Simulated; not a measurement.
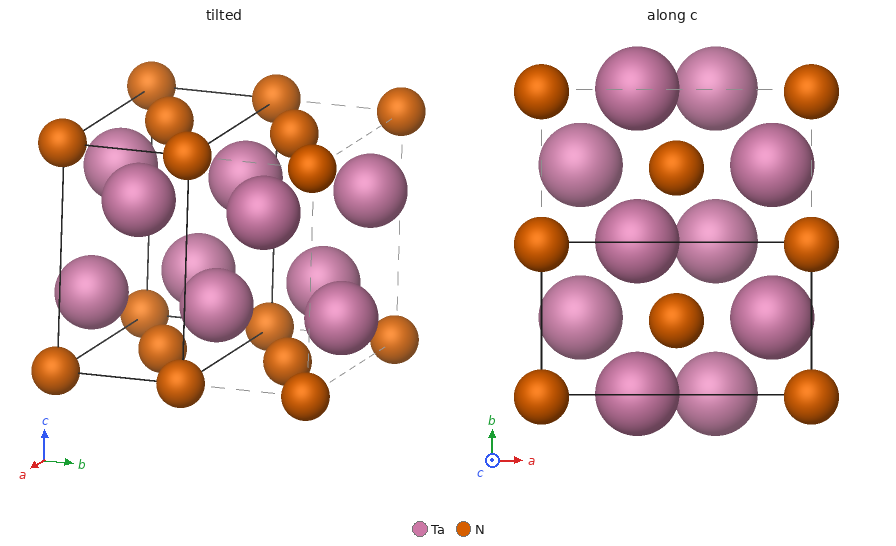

This spheres-only model is shown slightly off an axis and along the c axis. Solid lines give the conventional unit cell, repeated here 1×2×1 times.

Ta2N, space group C2 (No. 5), a = 5.53 Å, b = 3.11 Å, c = 5.37 Å, α = 90.00°, β = 94.50°, γ = 90.00°.

Electronic-structure method: DFT PBEsol, scalar-relativistic, plane waves, PAW. Parameters: a 420 eV plane-wave basis, k-points about 0.17 Å⁻¹ apart, Gaussian smearing of 0.1 eV, no spin polarisation.

**What does the calculation say: metal or gapped?**

No gap: in this calculation bands cross the Fermi level.

**State the hydrostatic pressure.**

The computed pressure is -29.2 GPa (stretched: it would shrink). The stress isn't hydrostatic: its largest component is 35.9 GPa in size.

The structure was taken from a structure listed in the Materials Project. The cell was then strained or its atoms displaced on purpose. A calculation with the program used it as input.

At this level of theory the cell isn't at rest (stretched, at -29 GPa and force components up to 0.6 eV/Å), so its distances can differ from those at equilibrium, the more so the softer the solid.

The PBEsol single point behind this (3 atoms in its input) needed 2 min on one thread (processor not recorded). Launch command: `dft run input.yaml --threads 1 --pin off --max-ram 1331MiB --backend cpu --events-out ev --progress --plain --runs-dir out`. The program was a development build.
